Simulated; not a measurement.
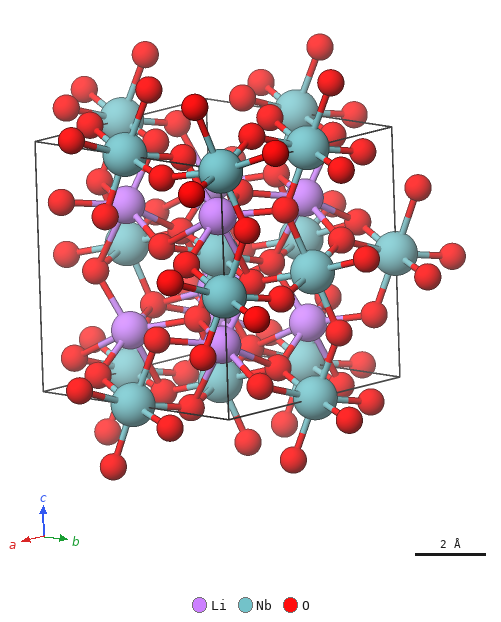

**Figure 1.** The structure as given in the input (ball-and-stick view of the cell of the calculation, seen at an oblique angle; bonded neighbours outside the cell are drawn too). An atom can appear more than once, as a periodic image.

## Single-point calculation of Li9Nb8O24 (part 1 of 2)

System: Li9Nb8O24 (defect cell, 41 atoms in the cell).
Method: DFT PBE, scalar-relativistic, plane waves, PAW, spin-polarised.

The structure derives from an entry of the Crystallography Open Database.

## What the program printed
```
Warning: checkpoint.read: spin seed differs: saved 0c21ac543204…, current e632f855c3f8…; the loaded state replaces the seed-built initial guess (but the starting_ns of a DFT+U solve that opens without the state's occupation matrices), so the run may converge into the producing seed's basin, or, where the symmetry group that follows from this deck's starting moments and starting_ns does not hold the saved magnetisation, lose that magnetisation at its first build. Where atoms have moved since the state was saved, this difference can also decide whether moments are moved with them. A self-consistent run of this deck without the state starts from its starting moments and, under a DFT+U term, its starting_ns
scf.n_extra_bands = 15 over 138 filled bands (N_el = 275.0): the run solves 153 bands
Engine: dft, x86_64-unknown-linux-gnu
Pseudopotentials: kind: paw
Pseudopotential: Li, paw, valence charge 3, recommended cutoff 420 eV (normal), Li.paw
Pseudopotential: Nb, paw, valence charge 13, recommended cutoff 420 eV (normal), Nb.paw
Pseudopotential: O, paw, valence charge 6, recommended cutoff 420 eV (normal), O.paw
Functional definition: PBE
  parameter kappa = 0.804
  parameter beta = 0.06672455060314922
  exchange = pbe_x(kappa = kappa, mu = beta*pi^2/3)
  correlation = pbe_c(beta = beta)
Crystal: 41 atoms, lattice volume = 411.449 Å³
Basis set: ecut = 420 eV, 8037 PW (Γ), exchange–correlation on 100×100×100 points (8 copies of the dense FFT grid, shifted against one another)
Bands: 153, of which v1, the nominal top of the filled ones, is band 138 counted from 1 (137 counted from 0)
Symmetry: 1 space group operations
Space group: P1 (ITA 1), of the structure as read, at distance tolerance 7.4e-5 Å
k-points: 14 of 27 (time reversal used)
Non-local potential: Li, projectors of the file, l = 0: 3, l = 1: 2, l = 2: 1
Non-local potential: Nb, projectors of the file, l = 0: 3, l = 1: 2, l = 2: 2, l = 3: 1
Non-local potential: O, projectors of the file, l = 0: 2, l = 1: 2, l = 2: 1
PAW form: soft (Blöchl's): semilocal exchange-correlation on the pseudo side does not see the compensation charge
PAW one-centre angular grid: Li, 110 points (default); XC on 64 Gauss nodes
PAW one-centre angular grid: Nb, 590 points (default); XC on 64 Gauss nodes
PAW one-centre angular grid: O, 110 points (default); XC on 64 Gauss nodes
Initial density: read from a saved state, or passed on in memory by an earlier SCF of this step, an earlier step, the calling program or the single point that the run made first
Stability of the state it starts from, as read at its close in the collinear treatment: not read negative (Ritz values of 1 − χ₀K, real part plus size of imaginary part, from 1.1 to 1.2, by its mixing steps under no symmetry); its run was given moments
Initial wavefunctions: pseudopotential atomic-orbital guess
Functional: x = pbe(κ = 0.804, μ = 0.2195149727645171), c = pbe(β = 0.06672455060314922)
iter 1 solved again at ethr=4.91e-8 eV; its pass at ethr=3.10e-3 eV (dr2=1.35e-4 eV) is discarded
SCF iter   1: F=—  HF=-51922.227380 eV  |F-HF|=—  |Δ(HF+E_count)|=         —  Δρ=1.44e-6 (↑1.43e-6 ↓1.44e-6)  dr2=3.33e-8  dr2_m=3.67e-13  M=-0.000 μB ∫|m|=0.000 μB  β_m=0.30  ethr=4.91e-8  ⟨swp⟩=3.9  Hψ=28908  notcnv=0
preconditioner: auto → Resta (q_TF=auto, 2.551 Å⁻¹)  ε∞=7.8  [insulator: Δε(μ)=0.137 eV  Ē_g=9.761 eV  σ=0.050 eV  W_gap=0.82  n_scr=110 (ndim 8)  ℏωp=25.4 eV  f_vac=0.014  D(μ)=5.38/eV (n_scr^D=26)  ε∞_Penn≈7.8]
spin=Collinear: Resta preconditioning applied to the charge; magnetization (m = ρ↑ − ρ↓) channel mixes plain (no charge-response kernel on spin).
SCF iter   2: F=—  HF=-51922.225751 eV  |F-HF|=—  |Δ(HF+E_count)|=   1.63e-3  Δρ=5.55e-7 (↑5.54e-7 ↓5.55e-7)  dr2=7.95e-9  dr2_m=2.40e-13  M=-0.000 μB ∫|m|=0.000 μB  β_m=0.38  ethr=1.21e-11  ⟨swp⟩=6.3  Hψ=15266  notcnv=0
SCF iter   3: F=-51922.225751 eV  HF=-51922.225751 eV  |F-HF|=1.04e-9  |Δ(HF+E_count)|=  5.09e-10  Δρ=2.87e-7 (↑2.86e-7 ↓2.87e-7)  dr2=3.38e-9  dr2_m=1.37e-13  M=-0.000 μB ∫|m|=0.000 μB  ethr=2.89e-12  ⟨swp⟩=1.1  Hψ=11089  notcnv=0
SCF 1 converged in 3 iterations: F = -51922.225751 eV  dr2 = 3.38e-9
  greatest PAW one-centre occupation: 1.000 electrons in one spin orbital (limit 2), on the Li atom at site 40 (counted from 0), in its partial waves of l = 0
NSCF: frozen V_eff on 14 k-points
SCF converged after 3 iterations
Magnetization: -0.0000 μB (137.5000 up, 137.5000 down)
Absolute magnetization: 0.0000 μB (∫|ρ↑−ρ↓|, with the PAW one-centre terms)
Spin contamination: 0.0000 ħ² per cell (⟨S²⟩ above its minimum at these occupations)
Per-site moments (μB) at R_I (Å): [(8.981209180517321e-11, 0.8197687634115036), (-1.251459999255383e-10, 0.805983836452204), (2.9702204983298237e-10, 0.8139855523849574), (8.448947127428297e-11, 0.8141875473450336), (-8.416518724550021e-11, 0.8114382855505579), (1.3022595713352444e-10, 0.8109772631391985), (2.534306790459759e-10, 0.8166603017747552), (-7.325945414571404e-10, 0.8129216705306089), (-9.501063570688583e-9, 0.7729325753038075), (-2.0128422099550006e-7, 0.7937447093559978), (-1.375239792089173e-7, 0.7813350865497735), (-1.9745653360961318e-7, 0.7807439242179534), (-4.2051139028559415e-8, 0.7878268292650366), (-5.583887495571921e-8, 0.7804836309293155), (-5.5710152060103786e-8, 0.7776315958701846), (-3.891758480576202e-7, 0.8039247873551804), (4.187690462878036e-8, 0.8222615970828017), (-3.1560468829921143e-9, 0.7776315958701846), (9.780279602601513e-9, 0.7804836309293155), (4.079704491216614e-9, 0.7879372637868616), (1.1481752861305899e-9, 0.7791869450717835), (2.267111593734871e-8, 0.8234991783937228), (2.0627477773105246e-9, 0.7878268292650366), (1.8647269215020043e-8, 0.7996276672052129), (1.0168636141082433e-10, 0.7875645739000712), (8.184003134037291e-9, 0.7932052544990201), (-1.8862678014928716e-9, 0.824273995417139), (3.5326422886375582e-9, 0.7888504743212964), (-9.310525278446395e-9, 0.8169750422508403), (2.762723935467304e-10, 0.7822421893124384), (3.456657004872712e-8, 0.8080660028334231), (-1.3579082197075146e-9, 0.7813350865497735), (-5.118753663378783e-9, 0.8009758315557018), (9.60223330402222e-9, 0.7807439242179534), (3.99541337155557e-9, 0.7729325753038075), (5.4397565660908474e-8, 0.8039247873551804), (-3.1356117278789606e-8, 0.8031106339547612), (2.8795757566357973e-8, 0.8070664870614161), (1.466453375175259e-8, 0.7937447093559978), (2.6004779514954977e-9, 0.7792267437146085), (-2.6509816110411274e-9, 0.8370801116507293)]
Free energy (F): -51922.225751 eV
Harris-Foulkes:  -51922.225751 eV  (|F-HF|=1.04e-9)
Internal energy: -51922.219027 eV  (E = F + TS)
E sigma→0 (E₀):  -51922.222389 eV
Entropy (-TS):   -0.006724 eV (-0.164 meV/atom)
Fermi energy:    11.295560 eV
--- Per-component energies (eV) ---
  E_band       = -1984.049712
  E_kinetic    = 7596.246713
  E_local      = -16554.740491  (includes V_loc(G=0)·N_el)
  E_nonlocal   = 1770.122515
  E_hartree    = 5568.040030
  E_xc         = -3290.983512
  E_vxc        = -4112.172995  (∫ρ·V_xc dr)
  E_paw        = -28560.423219  (= ΣΔE_a)
  E_vpaw       = -1819.646087  (= ΣTr[D̂ρ^β])
  E_aug_tail   = 0.059480  (compensation charges beyond the density's cutoff)
  E_ewald      = -18450.540545
  E_smearing   = -0.006724  (= −TS)
  E_closure    = 0.000000  (closes the sum)
  Σ components = -51922.225751   (vs F -51922.225751, Δ=0.00e0)
--- Forces (eV/Å), atoms counted from 1 ---
  atom   1  Li     0.00055471    -0.00537673    -0.00723644
  atom   2  Li     0.00319497    -0.00081725    -0.00423541
  atom   3  Li    -0.00028346     0.00114725     0.00378561
  atom   4  Li    -0.00013841    -0.00158133     0.00111162
  atom   5  Li     0.00257380    -0.00200962    -0.00110155
  atom   6  Li    -0.00394330    -0.00589302    -0.00095176
  atom   7  Li     0.00262197    -0.00026901    -0.00019588
  atom   8  Li     0.00173986     0.00157005    -0.00156448
  atom   9  Nb     0.01538551     0.01178614    -0.02304441
  atom  10  Nb     0.00532411    -0.01857427    -0.01150111
  atom  11  Nb    -0.01486402     0.00101232    -0.00024590
  atom  12  Nb     0.01974833     0.01514857    -0.00636906
  atom  13  Nb    -0.01473391     0.03434685    -0.01028639
  atom  14  Nb     0.01721778    -0.00419784    -0.00518777
  atom  15  Nb     0.00084483     0.01556264     0.01122230
  atom  16  Nb    -0.01390133     0.01572688     0.01585096
  atom  17  O     -0.00037777     0.00871707     0.00326880
  atom  18  O      0.00050801    -0.00353541     0.00902009
  atom  19  O      0.00252578     0.00224487    -0.00627584
  atom  20  O      0.00267146    -0.02770452    -0.01319532
  atom  21  O     -0.00972798     0.00389454     0.00194120
  atom  22  O     -0.00056789    -0.00644083    -0.00254773
  atom  23  O     -0.00472145     0.00007172     0.00830528
  atom  24  O     -0.01706143    -0.00731314     0.00696197
  atom  25  O     -0.00734711     0.00110697     0.00302158
  atom  26  O      0.02117425    -0.01261092     0.02179204
  atom  27  O      0.00760058    -0.00235207    -0.00228441
  atom  28  O      0.00411994    -0.01152710     0.00248131
  atom  29  O      0.00387812     0.01315086    -0.00194155
  atom  30  O     -0.00905706    -0.01832860     0.00987608
  atom  31  O      0.00147858    -0.00926730     0.00334272
  atom  32  O      0.00779851    -0.00890186    -0.00710942
  atom  33  O      0.00663568     0.00360830     0.00199238
  atom  34  O     -0.00985032     0.00677684     0.00919875
  atom  35  O     -0.00522228     0.00611220    -0.00947301
  atom  36  O      0.00003977    -0.00370310    -0.00285182
  atom  37  O     -0.01718803    -0.00141841    -0.01077424
  atom  38  O      0.00716327     0.00567132     0.00766061
  atom  39  O     -0.01345362     0.00608016     0.00078237
  atom  40  O      0.00434592    -0.00111825     0.00319233
  atom  41  Li     0.00330005    -0.00079495     0.00356918
  max |Σ_I F_I| component: 6.39e-6 eV/Å
--- Band table (eV; the first three rows and the last of 28) ---
  k-point 0 ↑: bands = ["-46.2332", "-46.1958", "-46.1487", "-46.1421", "-46.1406", "-46.1336", "-46.0335", "-45.9674", "-34.8919", "-34.7951", "-34.7490", "-34.6172", "-34.5776", "-34.5682", "-34.5570", "-34.5556", "-34.5140", "-22.5993", "-22.5398", "-22.5249", "-22.5168", "-22.5028", "-22.4795", "-22.4663", "-22.4151", "-22.4046", "-22.3996", "-22.3867", "-22.3844", "-22.3518", "-22.3233", "-22.3046", "-22.2959", "-22.2736", "-22.2527", "-22.2468", "-22.1818", "-22.1514", "-22.1394", "-22.1368", "-22.1155", "-9.2065", "-8.8835", "-8.8300", "-8.8171", "-8.6031", "-8.6012", "-8.5522", "-8.5108", "-8.4962", "-8.4656", "-8.4609", "-8.4063", "-7.7121", "-7.6654", "-7.6374", "-7.5631", "-7.5392", "-7.5378", "-7.4780", "-7.4692", "-7.4682", "-7.3872", "-7.3205", "-7.2888", "3.1706", "3.1812", "3.2210", "3.2399", "3.2491", "3.2949", "3.3075", "3.3171", "3.3550", "3.3921", "3.3971", "3.4236", "3.5369", "3.5496", "3.6333", "3.6784", "3.6861", "4.6271", "4.9870", "5.0402", "5.0698", "5.2712", "5.3261", "5.3404", "5.4709", "5.5583", "5.5674", "5.6915", "5.7069", "5.7412", "5.7579", "5.7744", "5.7899", "5.9038", "5.9277", "6.0134", "6.0190", "6.0538", "6.1915", "6.3306", "6.3506", "6.3716", "6.4104", "6.5458", "6.5636", "6.6000", "6.7284", "6.7396", "6.7577", "6.8830", "6.9321", "6.9541", "7.0402", "7.1287", "7.1350", "7.2020", "7.2202", "7.2649", "7.3057", "7.3170", "7.4003", "7.4388", "7.4479", "7.4676", "7.4971", "7.5115", "7.6032", "7.6229", "7.6411", "7.7477", "7.7806", "7.7995", "10.9283", "11.1052", "11.1371", "11.1901", "11.3824", "11.4913", "11.7171", "11.8316", "11.8390", "12.1640", "12.1746", "12.2767", "12.5027", "12.5943", "12.6055", "12.8837"]
```

Cost: the run behind this (41 atoms in its input, 3 SCF iterations) took 6 min (wall time) on 4 threads of Intel Xeon Platinum 8259CL (Skylake/Cascade Lake), with a peak memory of 2.7 GiB. The command was `dft run input.yaml --threads 4 --pin off --max-ram 10240MiB --backend cpu --events-out ev --progress --plain --runs-dir out`. The host was shared, so the time is rough. The program was a development build.
